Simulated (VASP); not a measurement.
**A series of single points on CuAsSe₂**

System: CuAsSe₂ (R3m, 4 atoms in the cell).
Method: Kohn-Sham DFT of a periodic cell, PBE, VASP PAW PBE potentials, recommended, no spin polarisation (VASP 6.6.1).

The 7 runs differ only in the geometry, by an even scaling of the cell at fixed fractional positions. The structure derives from a Materials Project entry.

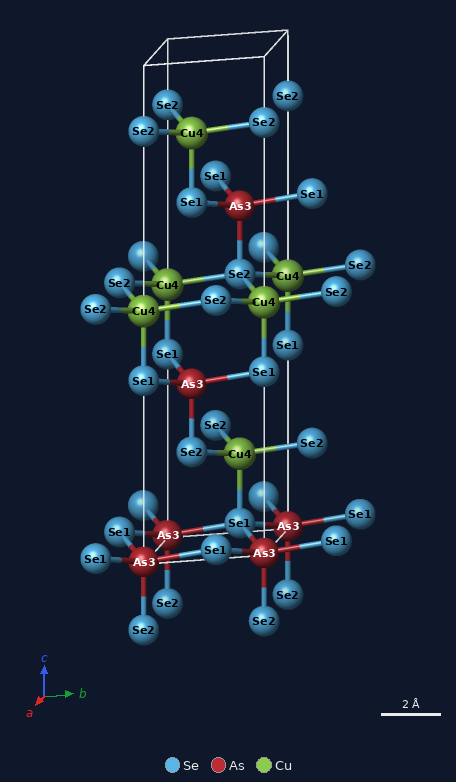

Figure 1. The structure of run 4 (ball-and-stick view of the cell 3 times as large as that of the calculation, set on its symmetry axes, seen slightly off an axis; bonded neighbours outside the cell are drawn too; atoms are numbered from 1 in the order of the input).

**INCAR of run 4**
```
SYSTEM = CuAsSe2
ALGO = Normal
EDIFF = 1E-7
ENCUT = 520
GGA = PE
ISIF = 2
ISMEAR = -1
LASPH = .TRUE.
LCHARG = .TRUE.
LELF = .TRUE.
LREAL = .FALSE.
LVHAR = .TRUE.
LWAVE = .FALSE.
NBANDS = 22
NELM = 100
PREC = Accurate
SIGMA = 0.05
```

**KPOINTS of run 4**
```
k-points
0
G
  7 7 7
  0 0 0
```

**POSCAR of run 4**
```
CuAsSe2
1.0
    2.1956190066      1.2676412245      5.8571481732
   -2.1956190066      1.2676412245      5.8571481732
    0.0000000000     -2.5352824490      5.8571481732
Se As Cu
2 1 1
Direct
    0.6316770000      0.6316770000      0.6316770000
    0.1318830000      0.1318830000      0.1318830000
    0.9950630000      0.9950630000      0.9950630000
    0.4923770000      0.4923770000      0.4923770000
```

Command:
```bash
cat potpaw_PBE.64/Se/POTCAR potpaw_PBE.64/As/POTCAR potpaw_PBE.64/Cu/POTCAR > POTCAR
mpirun -np 1 vasp_std > vasp.out
```

Run 6 has the same physical settings and fractional positions; its lattice vectors (Å) are:
```
   2.224512    1.284323    5.934225
  -2.224512    1.284323    5.934225
   0.000000   -2.568645    5.934225
```

**Results, with one run withheld**

```tsv
run	volume per atom (Å³)	free energy per atom, from the lowest run given (meV)	pressure (GPa)	gap on the mesh (eV)
1	22.986	19.13	4.16	0.64
2	23.475	8.67	2.70	0.67
3	23.964	2.44	1.39	0.71
4	24.453	0.00	0.21	0.74
5	24.942	0.98	−0.85	0.76
6	25.431	?	?	?
7	25.920	11.83	−2.66	0.72
```

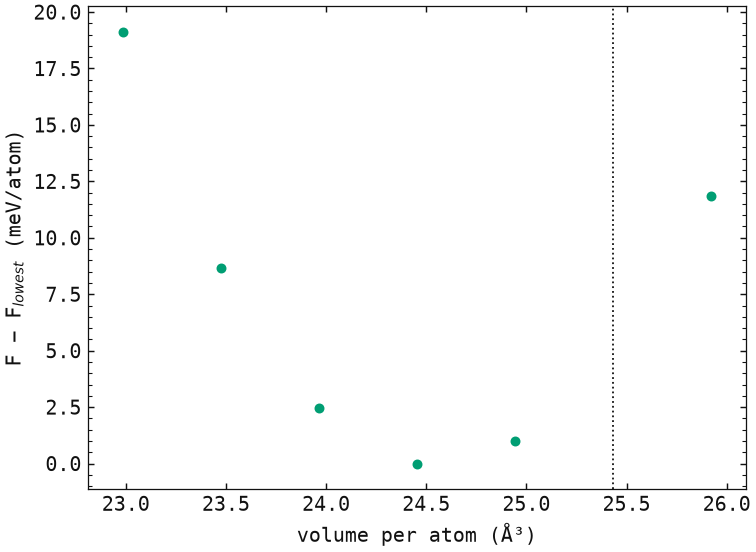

Figure 2. Free energy per atom of the runs given; the dotted line marks run 6.

Estimate the energy of run 6 from the others.

A cubic polynomial in V^(−2/3) (the Birch–Murnaghan form), fitted to the 6 runs given, misses them by under 0.01 meV per atom. With x = V^(−2/3) − 0.11933 Å⁻², it reads F = 0.53913 + 1278.1 x + 6.7811e+05 x² + 9.6483e+05 x³ (meV per atom). At run 6 it gives 5.02 meV per atom, and the run itself gives 5.03. The slope of the fit gives a pressure −dF/dV of −1.79 GPa there, and the run prints −1.80 GPa. The fit has its minimum at 24.550 Å³ per atom, where V d²F/dV² gives 54.9 GPa. Cell shape and fractional positions are held, so this is the stiffness under even scaling; the relaxed bulk modulus wasn't computed. The gap on the mesh lies between 0.64 eV (run 1) and 0.76 eV (run 5); run 6 has 0.75 eV. These are gaps of this functional on this mesh, which can miss the band edges; they aren't the measured gap.

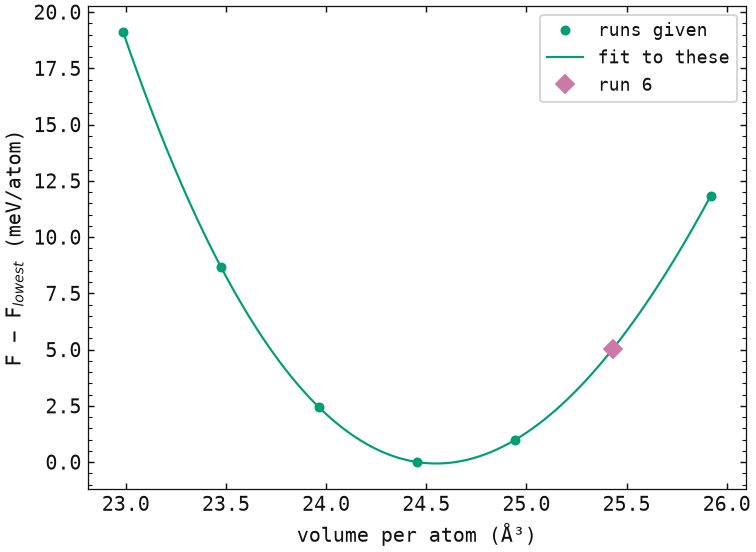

Figure 3. The fit and the withheld run.

**OSZICAR and lines of OUTCAR (run 6)**
```
N       E                     dE             d eps       ncg     rms          rms(c)
DAV:   1     0.178802817664E+03    0.17880E+03   -0.11596E+04  1936   0.124E+03
DAV:   2     0.228129135945E+01   -0.17652E+03   -0.16588E+03  2020   0.266E+02
DAV:   3    -0.154827634659E+02   -0.17764E+02   -0.17239E+02  2626   0.885E+01
DAV:   4    -0.161304369508E+02   -0.64767E+00   -0.64565E+00  2230   0.159E+01
DAV:   5    -0.161501518792E+02   -0.19715E-01   -0.19710E-01  2682   0.309E+00    0.795E+00
DAV:   6    -0.163606949990E+02   -0.21054E+00   -0.17586E+01  2568   0.718E+01    0.634E+00
DAV:   7    -0.155198327321E+02    0.84086E+00   -0.30997E+00  2416   0.591E+01    0.269E+00
DAV:   8    -0.155711828656E+02   -0.51350E-01   -0.12380E+00  3022   0.181E+01    0.211E+00
DAV:   9    -0.155336204727E+02    0.37562E-01   -0.90541E-01  2720   0.173E+01    0.807E-01
DAV:  10    -0.155216845860E+02    0.11936E-01   -0.72554E-02  2524   0.612E+00    0.125E-01
DAV:  11    -0.155220367184E+02   -0.35213E-03   -0.51549E-03  3006   0.567E-01    0.629E-02
DAV:  12    -0.155221126548E+02   -0.75936E-04   -0.43644E-04  3100   0.341E-01    0.482E-02
DAV:  13    -0.155220879603E+02    0.24695E-04   -0.16487E-04  2842   0.256E-01    0.178E-02
DAV:  14    -0.155220906852E+02   -0.27249E-05   -0.24850E-05  3036   0.474E-02    0.573E-03
DAV:  15    -0.155220909827E+02   -0.29756E-06   -0.48234E-06  2832   0.357E-02    0.365E-03
DAV:  16    -0.155220910811E+02   -0.98396E-07   -0.11953E-06  2460   0.136E-02    0.148E-03
DAV:  17    -0.155220910764E+02    0.47371E-08   -0.15742E-07  1716   0.711E-03
   1 F= -.15522091E+02 E0= -.15522062E+02  d E =-.578905E-04
[... from OUTCAR:]
  free energy    TOTEN  =       -15.52209108 eV
  energy without entropy =      -15.52203319  energy(sigma->0) =      -15.52206213
 E-fermi :   3.2187     XC(G=0):  -8.9385     alpha+bet : -7.9485
  free  energy   TOTEN  =       -15.5220910764 eV
  energy  without entropy=      -15.5220331859  energy(sigma->0) =      -15.52206213
```

Wall-clock times with 4 atoms in the input: PBE equation of state (6 runs), 3.6 to 4.7 min each; PBE single point, 6.5 min. They ran on one MPI rank of Intel Xeon Platinum 8488C (Sapphire Rapids). Each time covers all that its run computed. The hosts were shared with other jobs.
